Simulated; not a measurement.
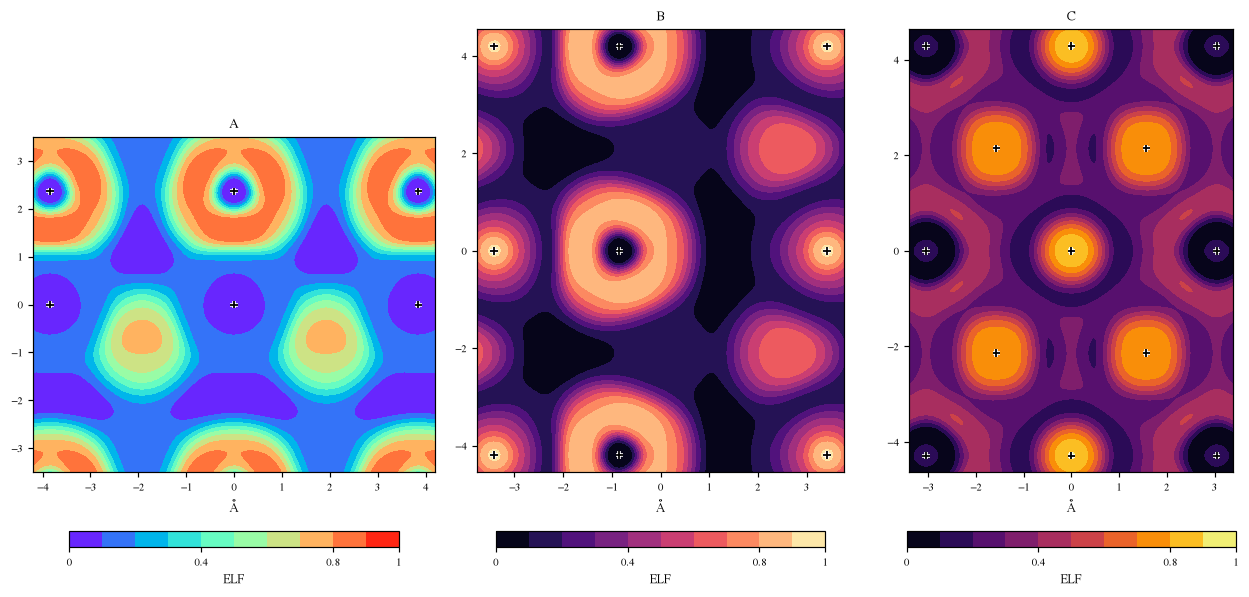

The ELF of 3 systems, each on a plane through atoms (crosses mark nuclei in the plane).

The calculation used DFT PBE, scalar-relativistic, plane waves, PAW.

System 1: CdS, the (101̄) plane of the calculation cell. Space group P6₃mc; a cell that goes back to a database of computed crystals (as listed there, or changed since), not necessarily the ambient phase.

System 2: ZnS, the (100) plane of the conventional cell. Space group P6₃mc; a cell that goes back to a database of computed crystals (as listed there, or changed since), not necessarily the ambient phase.

System 3: MnAlRh2, the (11̄0) plane of the conventional cell. Space group P4/mmm; a cell that goes back to a database of computed crystals (as listed there, or changed since), not necessarily the ambient phase; spin-polarised.

```
Mn Al Rh
1.0
     3.03015    0.00000    0.00000
     0.00000    3.03015    0.00000
     0.00000    0.00000    6.08595
Mn Al Rh
1 1 2
Direct
  0.00000 0.00000 0.50000
  0.00000 0.00000 0.00000
  0.50000 0.50000 0.24207
  0.50000 0.50000 0.75793
```

Match each panel to its system.

Panel A is system 2, ZnS: the plane holds Zn and S. Zn–S (2.36 Å): the ELF peaks at about 0.90 in the valence shell of S, 0.9 Å from its nucleus, and is about 0.55 at the midpoint. Panel B is system 1, CdS: the plane holds Cd and S. Cd–S (2.57 Å): the ELF peaks at about 0.90 in the valence shell of S, 0.9 Å from its nucleus, and is about 0.35 at the midpoint. Panel C is system 3, MnAlRh2: the plane holds Mn, Al and Rh. Al–Rh (2.60 Å): the ELF is about 0.35 at the midpoint: no shared electron pair shows on this line.

Wall-clock times: PBE cell relaxation (2 runs, 4 to 8 atoms), 35 s to 2 min each; PBE single point (4 atoms), 1.8 min. They ran on one thread of Arm Neoverse V1 or Arm Neoverse V2. Launch command: `dft run input.yaml --threads 1 --pin off --max-ram 2560MiB --backend cpu --events-out ev --progress --plain --runs-dir out`. The times give a sense of scale, and aren't a controlled comparison. The hosts were shared, and the program was a development build.
